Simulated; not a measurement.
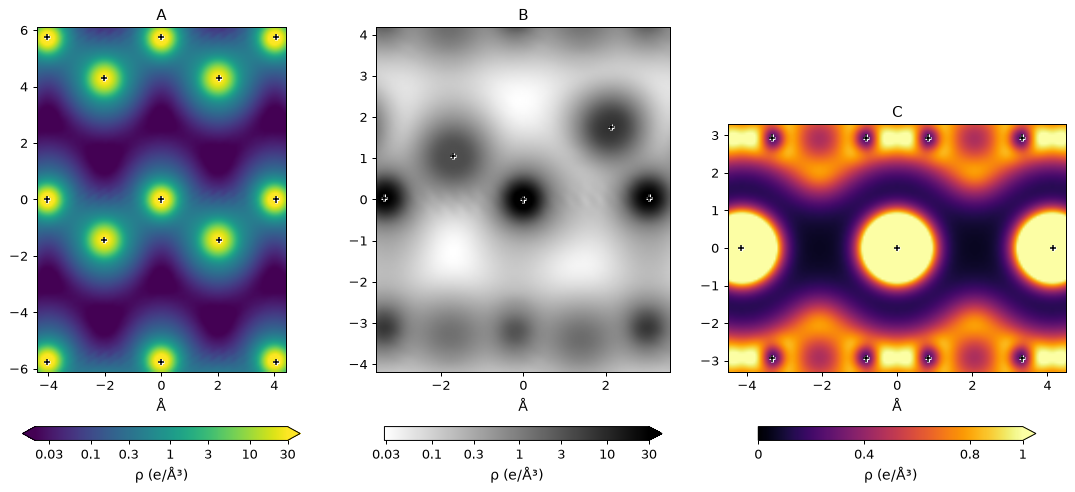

The valence charge density (pseudo) of 3 systems, each on a plane through atoms (crosses mark nuclei in the plane).

Computed with DFT PBE, scalar-relativistic, plane waves, PAW.

System 1: Ga₈N₇O (cell charge −1, with a compensating background) (cell with a defect), the (101̄) plane of the calculation cell. 

```cif
data_structure
_symmetry_space_group_name_H-M 'P 1'
_symmetry_Int_Tables_number 1
_cell_length_a 5.2430
_cell_length_b 6.4369
_cell_length_c 6.4369
_cell_angle_alpha 120.000
_cell_angle_beta 90.000
_cell_angle_gamma 90.000
_cell_volume 188.13
loop_
_atom_site_label
_atom_site_type_symbol
_atom_site_fract_x
_atom_site_fract_y
_atom_site_fract_z
_atom_site_occupancy
Ga1 Ga 0.04723 0.15613 0.32907 1
Ga2 Ga 0.97732 0.65017 0.32671 1
Ga3 Ga 0.00280 0.15197 0.82685 1
Ga4 Ga 0.97740 0.65026 0.82547 1
Ga5 Ga 0.50542 0.32466 0.16332 1
Ga6 Ga 0.47364 0.85794 0.18004 1
Ga7 Ga 0.50558 0.32444 0.66264 1
Ga8 Ga 0.49108 0.81892 0.66044 1
O1 O 0.71590 0.29886 0.40019 1
N1 N 0.60279 0.66555 0.32666 1
N2 N 0.62739 0.15349 0.82749 1
N3 N 0.60286 0.66548 0.84084 1
N4 N 0.13112 0.32519 0.15569 1
N5 N 0.08391 0.80987 0.15590 1
N6 N 0.13135 0.32536 0.67142 1
N7 N 0.11182 0.81664 0.65927 1
```

System 2: GaAs, the (11̄0) plane of the calculation cell. Space group F-43m.

System 3: LaB₆, the (011) plane of the conventional cell. Space group Pm-3m; computed without spin polarisation.

```
La B
1.0
     4.15469    0.00000    0.00000
     0.00000    4.15469    0.00000
     0.00000    0.00000    4.15469
La B
1 6
Cartesian
  0.0000 0.0000 0.0000
  0.8302 2.0773 2.0773
  2.0773 0.8302 2.0773
  3.3245 2.0773 2.0773
  2.0773 3.3245 2.0773
  2.0773 2.0773 0.8302
  2.0773 2.0773 3.3245
```

Which map belongs to which system?

Answer. Panel A is system 2, GaAs: the plane holds Ga and As. Ga–As (2.49 Å): ρ at the midpoint is about 0.47 e/Å³. Panel B is system 1, Ga₈N₇O: the plane holds Ga, O and N. Ga–O (1.96 Å): ρ is about 0.65 e/Å³ halfway. Panel C is system 3, LaB₆: the plane holds La and B. B–B (1.66 Å): the density is about 1 e/Å³ at the midpoint.

Wall times: PBE single point (16 atoms), 7.9 s on 2 threads of Intel Xeon 6975P-C (Granite Rapids); PBE cell relaxation (7 atoms), 19 s on one thread of Intel Xeon Platinum 8488C (Sapphire Rapids); PBE relaxation (16 atoms), 3.1 min on 2 threads of Intel Xeon Platinum 8488C (Sapphire Rapids). Launch command of the longest: `dft run input.yaml --threads 2 --pin off --max-ram 5120MiB --backend cpu --events-out ev --progress --plain --runs-dir out`. The times give a sense of scale, and aren't a controlled comparison. The hosts were shared, so the times are rough. The program was a development build.
